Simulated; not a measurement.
A periodic structure is given below.

```yaml
crystal:
  lattice:
    - [2.74397, 0.00000, 0.00000]
    - [-1.37198, 2.37634, 0.00000]
    - [0.00000, 0.00000, 6.44780]
  atoms:
    - { symbol: Ru, position: [0.00000, 0.00000, 0.00000] }
    - { symbol: Ru, position: [0.66667, 0.33333, 0.33333] }
    - { symbol: Ru, position: [0.33333, 0.66667, 0.66667] }
```

Work out the structure from the coordinates.

Answer. The element is ruthenium. The structure has R-3m (No. 166) symmetry and a rhombohedral (trigonal R) lattice. The cell holds three atoms. Each Ru has twelve Ru in a cuboctahedral arrangement at 2.67 to 2.74 Å. The bonds build a three-dimensional framework.

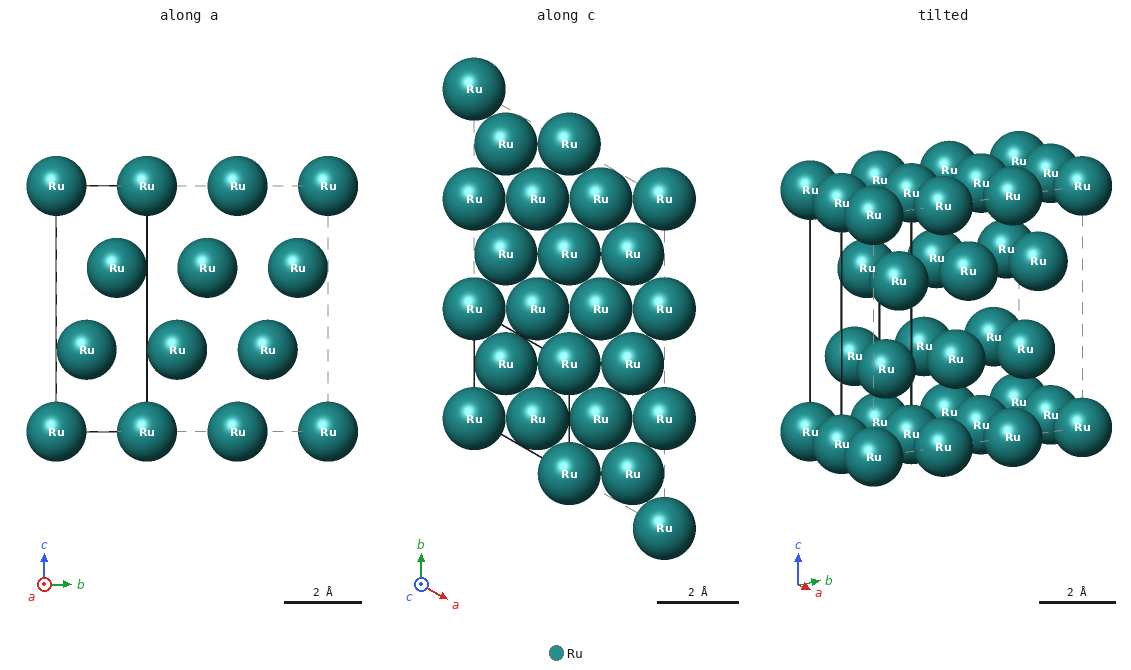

We look at a spheres-only model of the crystal along the a axis, along the c axis and slightly off an axis. The drawing covers 2×3×1 cells, and the solid lines enclose one conventional unit cell.

The structure was taken from a structure based on an entry of the Crystallography Open Database. The cell was then strained or its atoms displaced on purpose. It was run through an electronic-structure code as a DFT input.

At this level of theory the cell isn't at rest (stretched, at -14 GPa), so its distances can differ from those at equilibrium, the more so the softer the solid.

Timing: the PBEsol single point behind this needed 5 s (wall time) on one thread (processor not recorded). The program was a development build.
